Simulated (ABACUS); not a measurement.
Geometry relaxation, with input and output: GaN (part 4 of 4)

The same run, continued: GaN (P6₃mc, 4 atoms in the cell); Kohn-Sham DFT of a periodic cell, PBEsol, PseudoDojo NC SR 0.4.1 PBE standard, no spin polarisation (ABACUS 3.10.1); cutoff 1142.88 eV, 8×8×4 k-mesh, fermi-dirac of 0.05 eV. The structure derives from an entry of the Crystallography Open Database.

Geometry of the input (Å; fractional positions):
```
3.1800  0.0000  0.0000
-1.5900  2.7540  0.0000
0.0000  0.0000  5.1660
Ga 0.6667  0.3333  0.5000
Ga 0.3333  0.6667  0.0000
N  0.6667  0.3333  0.8750
N  0.3333  0.6667  0.3750
```

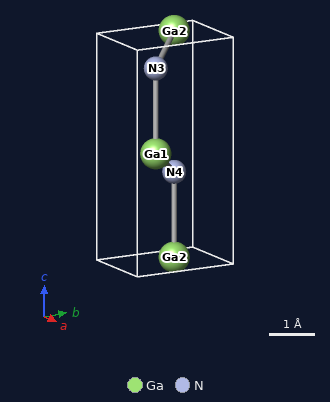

*The geometry at step 5 of the log (ball-and-stick view of the cell of the calculation, seen slightly off an axis; atoms are numbered from 1 in the order of the input).*

**Trajectory as extended XYZ, continued**
```
4
Lattice="3.1867 -0.0000 0.0000 -1.5933 2.7597 0.0000 0.0000 0.0000 5.1913" Properties=species:S:1:pos:R:3:forces:R:3 step=5 energy=-4714.76623 pressure_GPa=-0.02
Ga    1.5933    0.9199    2.5915    0.0000   0.0000  -0.0023
Ga    0.0000    1.8398    5.1872    0.0000   0.0000  -0.0023
N     1.5933    0.9199    4.5465    0.0000   0.0000   0.0023
N     0.0000    1.8398    1.9509    0.0000   0.0000   0.0023
```

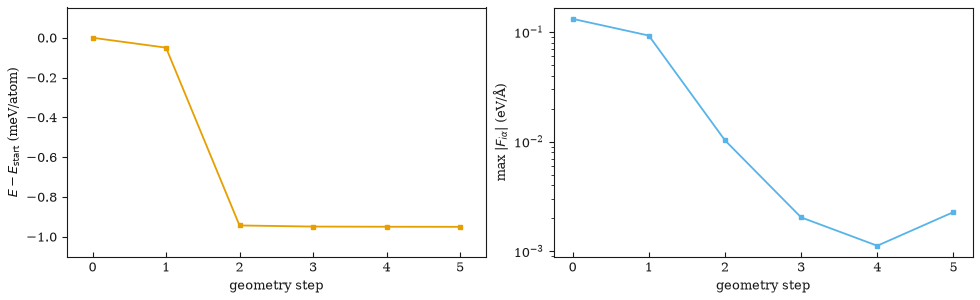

*Progress of the relaxation, step by step (steps are counted from 0).*

After 5 geometry steps the energy has fallen by 0.9 meV per atom. Largest force component: 0.13 eV/Å at the start, 0.0023 eV/Å at the end. Pressure: 1.72 GPa at the start and −0.02 GPa at the end. The largest moves relative to the cell, 0.004 Å, are those of Ga1, Ga2, N3 and N4. Largest moves by element: N 0.004 Å, Ga 0.004 Å.  (Atoms are counted from 1 in the order of the input.)

**Key numbers**

| quantity | value |
| --- | --- |
| outcome | converged |
| space group (tolerance 0.01 Å) | P6₃mc (186) |
| electrons treated | 36 |
| free energy | −4714.7662 eV |
| Fermi energy | 11.492 eV |
| gap on the k-point mesh | 1.83 eV |
| pressure | −0.02 GPa |
| final volume | 45.65 Å³ |
| largest force (length of the vector) at the end | 0.002 eV/Å |
| final cell | a = 3.187 Å, b = 3.187 Å, c = 5.191 Å, α = 90.00°, β = 90.00°, γ = 120.00° |

Hardware used: 4 MPI ranks of Intel Xeon Platinum 8375C (Ice Lake). The host was shared with other jobs.
